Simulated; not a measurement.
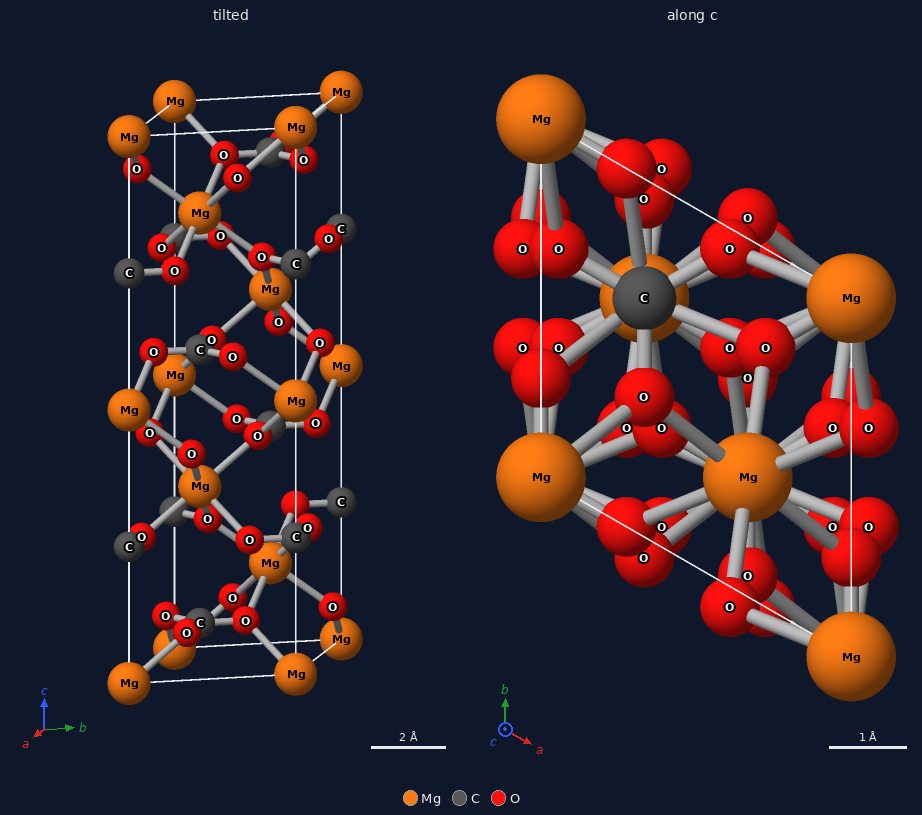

A ball-and-stick rendering, viewed slightly off an axis and along the c axis. Lines trace the edges of the conventional unit cell. Cell: a = 4.69 Å, b = 4.69 Å, c = 15.22 Å, α = 90.00°, β = 90.00°, γ = 120.00°.

It goes back to a structure as deposited in the Crystallography Open Database. Earlier steps of the study may have refined or changed the cell and positions. It went into a calculation with the program.

Question: Give a description of the structure.

Answer: Its composition is MgCO$_{3}$. Space group: R-3c (No. 167). Lattice: rhombohedral (trigonal R). Atoms per cell: 30 (6 Mg, 6 C, 18 O). The coordination shell of Mg holds six O in an octahedral arrangement at about 2.1 Å. The neighbours of C are three O in a trigonal planar arrangement at about 1.3 Å. About every O there are two Mg and one C in a distorted trigonal planar arrangement (about 2.1 Å to Mg, 1.3 Å to C). The bonds build a three-dimensional framework.

The calculation used an electronic-structure code, DFT PBE, scalar-relativistic, plane waves, PAW, with 420 eV cutoff, k-points about 0.27 Å⁻¹ apart, Gaussian smearing of 0.02 eV, no spin polarisation.

Question: Does it come out as a metal, or with a gap?

Answer: An insulator at this level, with a gap of 5.02 eV, indirect.

Question: What charge does Bader's analysis assign to each element?

Answer: Mg +1.76 e; C +2.21 e; O -1.32 e.

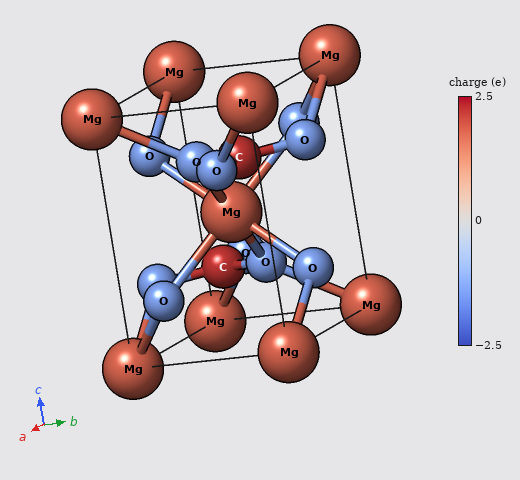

The atoms coloured by those charges. The run's cell of 10 atoms is drawn in a reduced setting, so axes and origin can differ from the first picture.

Question: Can this geometry be taken as optimised?

Answer: Yes. All forces vanish to within 0.01 eV/Å. The pressure is 0.0 GPa, close to zero.

Time and hardware: the PBE single point behind this (10 atoms in its input) took 50 s of wall time on 2 threads of Arm Neoverse V2, with a peak memory of 0.56 GiB. Launch command: `dft run input.yaml --threads 2 --pin off --max-ram 5120MiB --backend cpu --events-out ev --progress --plain --runs-dir out`. The host was shared, and the program was a development build.
